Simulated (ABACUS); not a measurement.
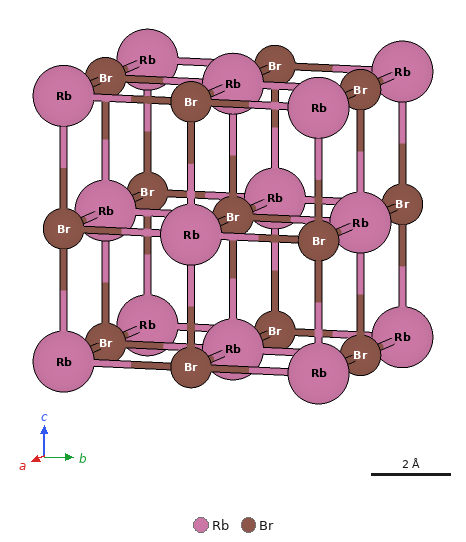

Figure 1. The starting structure (ball-and-stick view of the cell 4 times as large as that of the calculation, set on its symmetry axes, seen slightly off an axis).

# Geometry relaxation, with input and output: RbBr (part 1 of 2)

RbBr (2 atoms in the cell), computed with Kohn-Sham DFT of a periodic cell, r2SCAN, SG15 ONCV 1.2 PBE, no spin polarisation (ABACUS 3.10.1).

The structure derives from an entry of the Crystallography Open Database.

## The program's output
```
ABACUS v3.10.1

               Atomic-orbital Based Ab-initio Computation at UStc

 ------------------------------------------------------------------------------------

 READING GENERAL INFORMATION
                           global_out_dir = OUT.RbBr/
                           global_in_card = INPUT
                               pseudo_dir = ./
                              orbital_dir =
                                    DSIZE = 4
                                    GSIZE = 1

 READING UNITCELL INFORMATION
                                    ntype = 2
                  lattice constant (Bohr) = 1.88973
              lattice constant (Angstrom) = 1

 READING ATOM TYPE 1
                               atom label = Rb
                      L=0, number of zeta = 1
                      L=1, number of zeta = 1
                      L=2, number of zeta = 1
             number of atom for this type = 1

 READING ATOM TYPE 2
                               atom label = Br
                      L=0, number of zeta = 1
                      L=1, number of zeta = 1
                      L=2, number of zeta = 1
             number of atom for this type = 1

                        TOTAL ATOM NUMBER = 2
DIRECT COORDINATES
    atom                   x                   y                   z     mag                  vx                  vy                  vz
taud_Rb1            0.0000000000        0.0000000000        0.0000000000  0.0000        0.0000000000        0.0000000000        0.0000000000
taud_Br1            0.5000000000        0.5000000000        0.5000000000  0.0000        0.0000000000        0.0000000000        0.0000000000

                          Volume (Bohr^3) = 543.211
                             Volume (A^3) = 80.4955

 Lattice vectors: (Cartesian coordinate: in unit of a_0)
                   +0              +3.427              +3.427
               +3.427                  +0              +3.427
               +3.427              +3.427                  +0
 Reciprocal vectors: (Cartesian coordinate: in unit of 2 pi/a_0)
              -0.1459             +0.1459             +0.1459
              +0.1459             -0.1459             +0.1459
              +0.1459             +0.1459             -0.1459
 The esolver type has been set to : ksdft_pw

                PAO radial cut off (Bohr) = 10

 Read in pseudopotential file is Rb_ONCV_PBE-1.2.upf
                     pseudopotential type = NC
          exchange-correlation functional = PBE
                 nonlocal core correction = 0
                        valence electrons = 9
                                     lmax = 2
                           number of zeta = 0
                     number of projectors = 6
                           L of projector = 0
                           L of projector = 0
                           L of projector = 1
                           L of projector = 1
                           L of projector = 2
                           L of projector = 2
 XC functional updated to : MGGA_X_R2SCAN+MGGA_C_R2SCAN
          exchange-correlation functional = MGGA_X_R2SCAN+MGGA_C_R2SCAN
                PAO radial cut off (Bohr) = 10

 Read in pseudopotential file is Br_ONCV_PBE-1.2.upf
                     pseudopotential type = NC
          exchange-correlation functional = PBE
                 nonlocal core correction = 0
                        valence electrons = 7
                                     lmax = 2
                           number of zeta = 0
                     number of projectors = 6
                           L of projector = 0
                           L of projector = 0
                           L of projector = 1
                           L of projector = 1
                           L of projector = 2
                           L of projector = 2
 XC functional updated to : MGGA_X_R2SCAN+MGGA_C_R2SCAN
          exchange-correlation functional = MGGA_X_R2SCAN+MGGA_C_R2SCAN
     initial pseudo atomic orbital number = 0

 SETUP THE ELECTRONS NUMBER
            electron number of element Rb = 9
      total electron number of element Rb = 9
            electron number of element Br = 7
      total electron number of element Br = 7
            AUTOSET number of electrons:  = 16
                           occupied bands = 8
                                   NBANDS = 12
                                   NLOCAL = 18

%%%%%%%%%%%%%%%%%%%%%%%%%%%%%%%%%%%%%%%%%%%%%%%%%%%%%%%%%%%%%%%%%%%%%%%%%%%%%%%%%%%%%%%%%%%%%%%%%%%%%%%%%%
 Warning: the number of valence electrons in pseudopotential > 1 for Rb: [Kr] 5s1
 Pseudopotentials with additional electrons can yield (more) accurate outcomes, but may be less efficient.
 If you're confident that your chosen pseudopotential is appropriate, you can safely ignore this warning.
%%%%%%%%%%%%%%%%%%%%%%%%%%%%%%%%%%%%%%%%%%%%%%%%%%%%%%%%%%%%%%%%%%%%%%%%%%%%%%%%%%%%%%%%%%%%%%%%%%%%%%%%%%

 SETUP THE PLANE WAVE BASIS
 energy cutoff for charge/potential (unit:Ry) = 276
            fft grid for charge/potential = [ 50, 50, 50 ]
                        fft grid division = [ 1, 1, 1 ]
        big fft grid for charge/potential = [ 50, 50, 50 ]
                                     nbxx = 125000
                                     nrxx = 125000

 SETUP PLANE WAVES FOR CHARGE/POTENTIAL
                    number of plane waves = 42087
                         number of sticks = 1597

 PARALLEL PW FOR CHARGE/POTENTIAL
     PROC   COLUMNS(POT)             PW
        1           1597          42087
 --------------- sum -------------------
        1           1597          42087
                            number of |g| = 394
                                  max |g| = 24.9482
                                  min |g| = 0

----------- Double Check Mixing Parameters Begin ------------
mixing_type: broyden
mixing_beta: 0.7
mixing_gg0: 1
mixing_gg0_min: 0.1
mixing_ndim: 8
----------- Double Check Mixing Parameters End ------------

 LATTICE VECTORS: (CARTESIAN COORDINATE: IN UNIT OF A0)
                   +0              +3.427              +3.427
               +3.427                  +0              +3.427
               +3.427              +3.427                  +0
                       right hand lattice = 1
                                   NORM_A = 4.84651
                                   NORM_B = 4.84651
                                   NORM_C = 4.84651
                           ALPHA (DEGREE) = 60
                           BETA  (DEGREE) = 60
                           GAMMA (DEGREE) = 60

 The lattice vectors have been changed (STRU_SIMPLE.cif)

(for optimal symmetric configuration:)
                             BRAVAIS TYPE = 3
                     BRAVAIS LATTICE NAME = 03. Cubic F (face-centered)
                                    ibrav = 3
                                    IBRAV = 3
                                  BRAVAIS = FACE CENTERED CUBIC
                       LATTICE CONSTANT A = 6.854
Original cell was already a primitive cell.
                        ROTATION MATRICES = 48
              PURE POINT GROUP OPERATIONS = 48
                   SPACE GROUP OPERATIONS = 48
                              POINT GROUP = O_h
               POINT GROUP IN SPACE GROUP = O_h

 SETUP K-POINTS
                                    nspin = 1
                   Input type of k points = Monkhorst-Pack(Gamma)
                                   nkstot = 64
                       right hand lattice = 1
(for reciprocal lattice: )
                             BRAVAIS TYPE = 2
                     BRAVAIS LATTICE NAME = 02. Cubic I (body-centered)
                                    ibrav = 2
                       right hand lattice = 1
(for k-lattice: )
                             BRAVAIS TYPE = 2
                     BRAVAIS LATTICE NAME = 02. Cubic I (body-centered)
                                    ibrav = 2
                       right hand lattice = 1
                        ROTATION MATRICES = 48
                               nkstot_ibz = 8
K-POINTS REDUCTION ACCORDING TO SYMMETRY
     IBZ    DIRECT_X    DIRECT_Y    DIRECT_Z  WEIGHT  ibz2bz
       1  0.00000000  0.00000000  0.00000000  0.0156       0
       2  0.25000000  0.25000000  0.25000000  0.1250       1
       3  0.50000000  0.50000000  0.50000000  0.0625       2
       4  0.25000000  0.25000000  0.00000000  0.0938       5
       5  0.50000000  0.50000000  0.25000000  0.3750       6
       6  0.50000000  0.25000000  0.25000000  0.1875       7
       7  0.50000000  0.50000000  0.00000000  0.0469      10
       8  0.50000000  0.25000000 -0.25000000  0.0938      27

                               nkstot now = 8
[... K-POINTS DIRECT COORDINATES: 8 rows ...]

           k-point number in this process = 2
       minimum distributed K point number = 2
[... stars of the k points ...]

[... K-POINTS CARTESIAN COORDINATES: 2 rows ...]

[... K-POINTS DIRECT COORDINATES: 2 rows ...]

 SETUP PLANE WAVES FOR WAVE FUNCTIONS
     energy cutoff for wavefunc (unit:Ry) = 69
              fft grid for wave functions = [ 50, 50, 50 ]
                    number of plane waves = 5769
                         number of sticks = 421

 PARALLEL PW FOR WAVE FUNCTIONS
     PROC   COLUMNS(POT)             PW
        1            421           5769
 --------------- sum -------------------
        1            421           5769

 SETUP NONLOCAL PSEUDOPOTENTIALS IN PLANE WAVE BASIS
 Rb non-local projectors:
 projector 1 L=0
 projector 2 L=0
 projector 3 L=1
 projector 4 L=1
 projector 5 L=2
 projector 6 L=2
 Br non-local projectors:
 projector 1 L=0
 projector 2 L=0
 projector 3 L=1
 projector 4 L=1
 projector 5 L=2
 projector 6 L=2
      TOTAL NUMBER OF NONLOCAL PROJECTORS = 36

 Init Non-Local PseudoPotential table :
 Init Non-Local-Pseudopotential done.

                                     npwx = 5264

 -------------------------------------------
 STEP OF RELAXATION : 1
 -------------------------------------------
                                 init_chg = atomic

 PW ALGORITHM --------------- ION=   1  ELEC=   1--------------------------------
 Notice: Threshold on eigenvalues was too large.
 hsover_error=0.16 > DRHO=0.156868
 Origin diag ethr = 0.01
 New diag ethr = 0.000980423

 Density error is 0.155180291891
                          Error Threshold = 0.000980422962311
----------------------------------------------------------
     Energy           Rydberg                 eV
----------------------------------------------------------
 E_KohnSham     -76.2101348888       -1036.8920798365
 E_Harris       -76.7425766629       -1044.1363218169
 E_Fermi        0.2031098034         2.7634506458
----------------------------------------------------------

 PW ALGORITHM --------------- ION=   1  ELEC=   2--------------------------------

 Density error is 0.00637473729598
                          Error Threshold = 0.000969876824319
----------------------------------------------------------
     Energy           Rydberg                 eV
----------------------------------------------------------
 E_KohnSham     -76.2401878539       -1037.3009714037
 E_Harris       -76.2656141647       -1037.6469141091
 E_Fermi        0.1614370333         2.1964635210
----------------------------------------------------------

 PW ALGORITHM --------------- ION=   1  ELEC=   3--------------------------------

 Density error is 0.00105297664231
                          Error Threshold = 3.98421080999e-05
----------------------------------------------------------
     Energy           Rydberg                 eV
----------------------------------------------------------
 E_KohnSham     -76.2427475338       -1037.3357976354
 E_Harris       -76.2706750531       -1037.7157710284
 E_Fermi        0.1614369810         2.1964628100
----------------------------------------------------------

 PW ALGORITHM --------------- ION=   1  ELEC=   4--------------------------------

 Density error is 2.04227353934e-05
                          Error Threshold = 6.58110401446e-06
----------------------------------------------------------
     Energy           Rydberg                 eV
----------------------------------------------------------
 E_KohnSham     -76.2430318914       -1037.3396665189
 E_Harris       -76.2357574799       -1037.2406930732
 E_Fermi        0.1592973131         2.1673511348
----------------------------------------------------------

 PW ALGORITHM --------------- ION=   1  ELEC=   5--------------------------------

 Density error is 1.87819449263e-06
                          Error Threshold = 1.27642096209e-07
----------------------------------------------------------
     Energy           Rydberg                 eV
----------------------------------------------------------
 E_KohnSham     -76.2430409072       -1037.3397891854
 E_Harris       -76.2410447208       -1037.3126296761
 E_Fermi        0.1605643120         2.1845895393
----------------------------------------------------------

 PW ALGORITHM --------------- ION=   1  ELEC=   6--------------------------------

 Density error is 1.61736851064e-07
                          Error Threshold = 1.1738715579e-08
----------------------------------------------------------
     Energy           Rydberg                 eV
----------------------------------------------------------
 E_KohnSham     -76.2430415810       -1037.3397983519
 E_Harris       -76.2429562255       -1037.3386370309
 E_Fermi        0.1611891450         2.1930908284
----------------------------------------------------------

 PW ALGORITHM --------------- ION=   1  ELEC=   7--------------------------------

 Density error is 2.26324695174e-08
                          Error Threshold = 1.01085531915e-09
----------------------------------------------------------
     Energy           Rydberg                 eV
```

Launch command: `OMP_NUM_THREADS=1 mpirun -np 4 abacus > log`.
